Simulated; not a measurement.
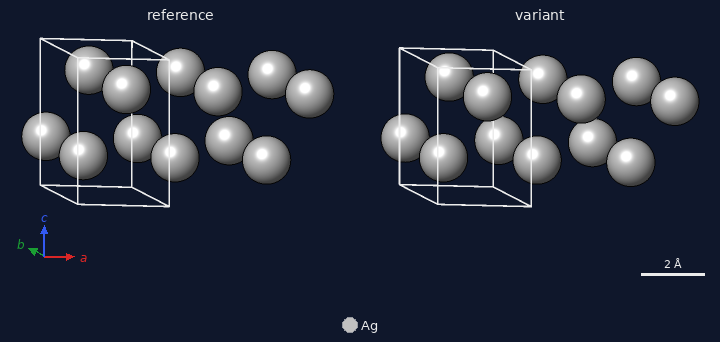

Left: a symmetric starting cell of Ag. Right: the same structure after one change, at the same scale. Style: spheres-only. Shown: the cell of the calculation, repeated 3 × 2 × 1 with one cell outlined, slightly off an axis.

Method: DFT PBEsol, scalar-relativistic, plane waves, PAW. Settings: plane-wave cutoff 420 eV; k-point mesh 18 × 18 × 10; occupations gaussian; smearing width 0.1 eV; no spin polarisation.

What was changed?

Answer. The cell is strained by −6.8 % along c and +2.2 % across it (volume −2.5 %), the atoms keeping their fractional coordinates. No relaxation follows. The starting cell wasn't computed here and needn't be at equilibrium, so the pressure needn't be due to the change alone.

And its effect?

Answer. Near-neighbour distances before and after: Ag–Ag 2.931 → 2.825 to 2.996 Å. The space group stays P6_3/mmc (No. 194). The pressure is −3.1 GPa (not all of it need come from the change, since the unchanged cell can be under pressure at this level too). The principal stresses (compression positive) are 2.7 GPa along c and −6.0 GPa across it. All forces vanish by symmetry.

Run time: the PBEsol single point behind this (2 atoms in its input) took 18 s of wall time on one thread (processor not recorded). Command: `dft run input.yaml --threads 1 --pin off --max-ram 1331MiB --backend cpu --events-out ev --progress --plain --runs-dir out`. The program was a development build.
